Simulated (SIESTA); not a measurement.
**Ta2C: 7 runs along one coordinate**

System: Ta2C (P-3m1, 3 atoms in the cell).
Method: Kohn-Sham DFT of a periodic cell, LDA, PseudoDojo 0.4 standard, converted to PSML, no spin polarisation (SIESTA 5.4.2).

The 7 runs differ only in the geometry, by an even scaling of the cell at fixed fractional positions. The structure derives from an entry of the Crystallography Open Database.

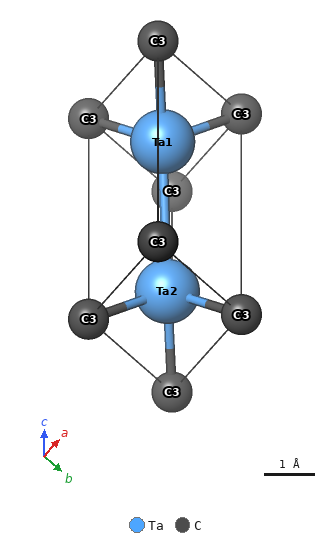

Figure 1. The structure of run 4 (ball-and-stick view of the cell of the calculation, seen at an oblique angle; atoms are numbered from 1 in the order of the input). An atom can appear more than once, as a periodic image.

### Input of run 4
```
SystemName                      Ta2C
SystemLabel                     Ta2C
NumberOfSpecies                 2
NumberOfAtoms                   3
%block ChemicalSpeciesLabel
  1  73 Ta
  2   6 C
%endblock ChemicalSpeciesLabel

LatticeConstant                 1.0 Ang
%block LatticeVectors
     3.1059000000     0.0000000000     0.0000000000
    -1.5529500000     2.6897883016     0.0000000000
     0.0000000000     0.0000000000     4.9464000000
%endblock LatticeVectors
AtomicCoordinatesFormat         Fractional
%block AtomicCoordinatesAndAtomicSpecies
     0.6666666667     0.3333333333     0.7479900000  1  Ta
     0.3333333333     0.6666666667     0.2520100000  1  Ta
     0.0000000000     0.0000000000     0.0000000000  2  C
%endblock AtomicCoordinatesAndAtomicSpecies

%block kgrid.MonkhorstPack
   10   0   0  0.0
    0  10   0  0.0
    0   0   6  0.0
%endblock kgrid.MonkhorstPack
XC.Functional                   LDA
XC.Authors                      PW92
PAO.BasisSize                   DZP
PAO.EnergyShift                 0.003 Ry
Mesh.Cutoff                     800 Ry
OccupationFunction              FD
ElectronicTemperature           0.05 eV
MaxSCFIterations                120
SCF.MustConverge                false
SCF.Mixer.Method                Pulay
SCF.Mixer.Weight                0.25
SCF.Mixer.History               8
SCF.DM.Tolerance                5.0e-05
SCF.H.Tolerance                 1.0e-03 eV
WriteForces                     true
Charge.Mulliken                 end
%block PAO.Basis
  Ta 5
  n=5 0 2
    3.138 0.000
  n=6 0 2
    7.656 0.000
  n=5 1 2
    3.782 0.000
  n=6 1 1
    7.656
  n=5 2 2
    7.124 0.000
%endblock PAO.Basis
```

Command:
```bash
siesta < Ta2C.fdf > Ta2C.out 2>&1
```

Run 2 differs from it as follows:
```diff
-     3.1059000000     0.0000000000     0.0000000000
-    -1.5529500000     2.6897883016     0.0000000000
-     0.0000000000     0.0000000000     4.9464000000
+     3.0639232327     0.0000000000     0.0000000000
+    -1.5319616163     2.6534353547     0.0000000000
+     0.0000000000     0.0000000000     4.8795485618
```

### Results, with one run withheld

```tsv
run	volume per atom (Å³)	free energy per atom, from the lowest run given (meV)	pressure (GPa)
1	12.948	14.82	11.28
2	13.223	?	?
3	13.499	0.00	−2.15
4	13.774	8.69	−7.85
5	14.050	26.69	−12.99
6	14.325	53.06	−17.56
7	14.601	86.93	−21.73
```

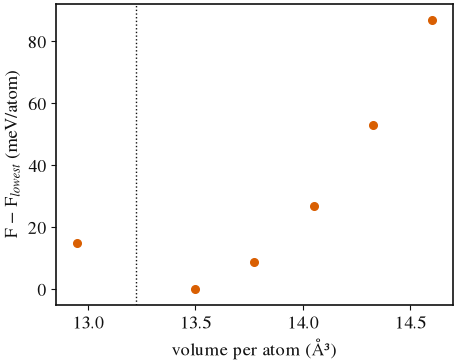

Figure 2. Free energy per atom of the runs given; the dotted line marks run 2.

Fit the runs given and predict run 2.

A cubic polynomial in V^(−2/3) (the Birch–Murnaghan form), fitted to the 6 runs given, misses them by at most 0.03 meV per atom. With x = V^(−2/3) − 0.17341 Å⁻², it reads F = 12.65 − 6946 x + 9.0313e+05 x² + 6.8326e+05 x³ (meV per atom). At run 2 it gives 1.65 meV per atom, and the run itself gives 1.66. The slope of the fit gives a pressure −dF/dV of 4.20 GPa there, and the run prints 4.21 GPa. The fit has its minimum at 13.402 Å³ per atom, where V d²F/dV² gives 304 GPa. Cell shape and fractional positions are held, so this is the stiffness under even scaling; the relaxed bulk modulus wasn't computed.

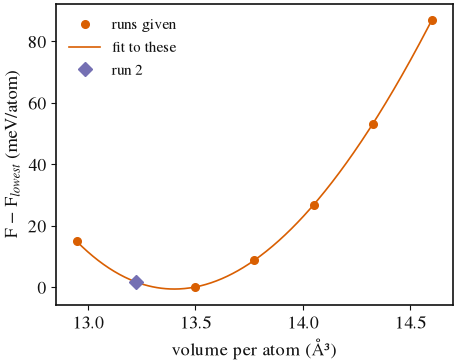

Figure 3. The fit and the withheld run.

### Some lines of the output (run 2)
```
[...]
outcell: Cell volume (Ang**3)        :     39.6704
stepf: Fermi-Dirac step function
siesta: Etot    =     -3704.048549
siesta: FreeEng =     -3704.058470
        iscf     Eharris(eV)        E_KS(eV)     FreeEng(eV)     dDmax    Ef(eV) dHmax(eV)
siesta: E_KS(eV) =            -3711.6369
siesta: E_KS - E_eggbox =     -3711.6369
siesta: Etot    =     -3711.636872
siesta: FreeEng =     -3711.642997
siesta:         Fermi =      -5.121966
siesta: Cell volume =         39.670350 Ang**3
    Orbital volume contribution        =           3.083357 eV
```

Notes: Points of doubt noted for this run: mulliken charges mean little with such far-reaching orbitals. Spin–orbit coupling is left out, which matters for Ta. With a small basis of atomic orbitals these values can differ much from converged plane-wave results.

Run times: 7 timed runs behind this (LDA single point; inputs of 3 atoms) needed 2.1 to 2.6 min of wall time each (median 2.2 min), on one thread of Intel Xeon Platinum 8259CL (Skylake/Cascade Lake). The hosts were shared, so the times are rough.
